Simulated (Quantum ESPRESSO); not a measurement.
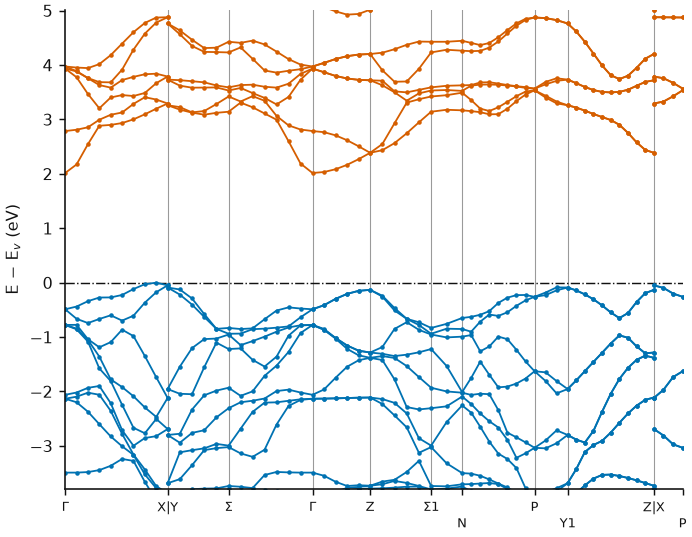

Band structure. Energies are counted from the top of the valence band. The path has few k points, so lines between them are rough.

The material is anatase TiO₂, space group I4_1/amd (No. 141), 6 atoms in the primitive cell; a = 3.784 Å, c = 9.515 Å (tetragonal axes).

Method: LDA, GBRV 1.5 LDA, no spin polarisation, no spin-orbit coupling, 10×10×10 k mesh, 612 eV cutoff (Quantum ESPRESSO 7.5).

### Is there a gap? Give its size, its kind and where the band edges lie.

The bands leave a gap. The gap along this path is 2.02 eV and indirect, from the valence-band top between Γ and X to the conduction-band bottom at Γ; the smallest direct gap is 2.37 eV, between Γ and Z. At Y1 the top valence band lies only 0.09 eV lower.

### What are the direct gaps at N, P and Y1?

The direct gaps are 3.82 eV at N, 3.80 eV at P and 3.35 eV at Y1.

### How much do the top valence band and the lowest conduction band disperse along the path?

The top valence band spans 0.9 eV and the lowest conduction band 1.5 eV.

LDA, GGA and most meta-GGA functionals understate gaps. The cell is at −6 GPa in this functional. In reduced coordinates of the cell that was run, X is (0, 0, 0.5), Y is (−0.079, 0.079, 0.5), Σ is (−0.29, 0.29, 0.29), Z is (0.5, 0.5, −0.5), Σ1 is (0.29, 0.71, −0.29), N is (0, 0.5, 0), P is (0.25, 0.25, 0.25) and Y1 is (0.5, 0.5, −0.079).

Timing: the LDA band structure behind this (6 atoms in its input) took 2.6 min of wall time on 2 MPI ranks of AMD EPYC 7R43 (Zen 3). The host was shared with other jobs, which can slow a run.
